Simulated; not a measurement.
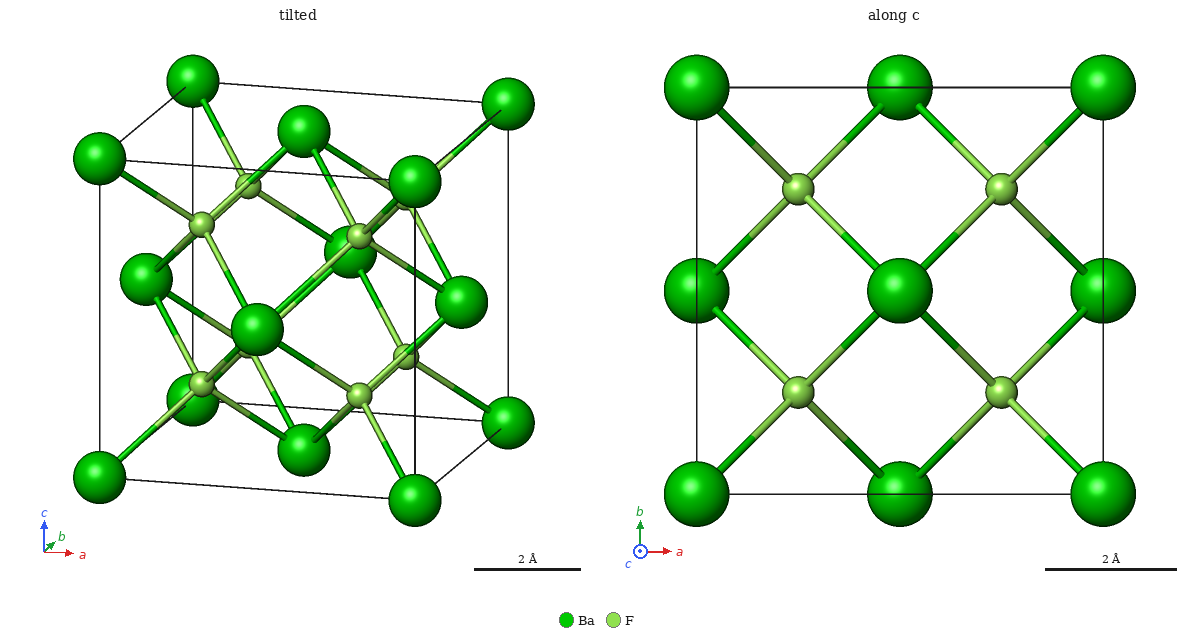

An orthographic ball-and-stick view of the structure, slightly off an axis and along the c axis. Atoms at the boundary of the conventional unit cell (the box) are drawn once for each face, edge or corner they touch. Cell: a = 6.23 Å, b = 6.23 Å, c = 6.23 Å, α = 90.00°, β = 90.00°, γ = 90.00°.

About the cell: it is a structure as deposited in the Crystallography Open Database, scaled to 101.4 % of the listed volume, and it is unrelaxed. It went into a calculation with the program.

### Describe the arrangement of the atoms.

The stoichiometry is BaF$_{2}$. The symmetry is that of Fm-3m (No. 225), on a face-centred cubic lattice. Type of structure: fluorite (CaF₂ type). Content of the cell: 4 Ba, 8 F (Z = 4). About every Ba there are eight F in a cubic arrangement at about 2.7 Å. Each F has four Ba in a tetrahedral arrangement at about 2.7 Å. The bonds build a three-dimensional framework.

Method used: unnamed code, DFT, PAW plane waves, r2SCAN. It ran with a kinetic-energy cutoff of 500 eV, k-points about 0.25 Å⁻¹ apart, Fermi-Dirac smearing of 0.018 eV, no spin polarisation.

### Does it come out as a metal, or with a gap?

An insulator at this level, with a gap of 7.36 eV on the k-mesh.

### Predict the Bader charges.

Ba +1.72 e; F -0.86 e.

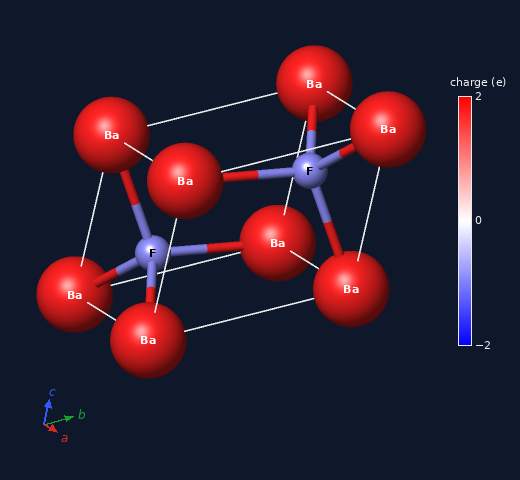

The atoms coloured by those charges. The run's cell of 3 atoms is drawn, so axes and origin can differ from the first picture.

### Has the structure come to rest?

No. All forces vanish to within 0.01 eV/Å. The pressure is -1.0 GPa, so the cell would contract.

Cost: the run behind this (3 atoms in its input) took 16 s of wall time on one thread (processor not recorded). The program was a development build.
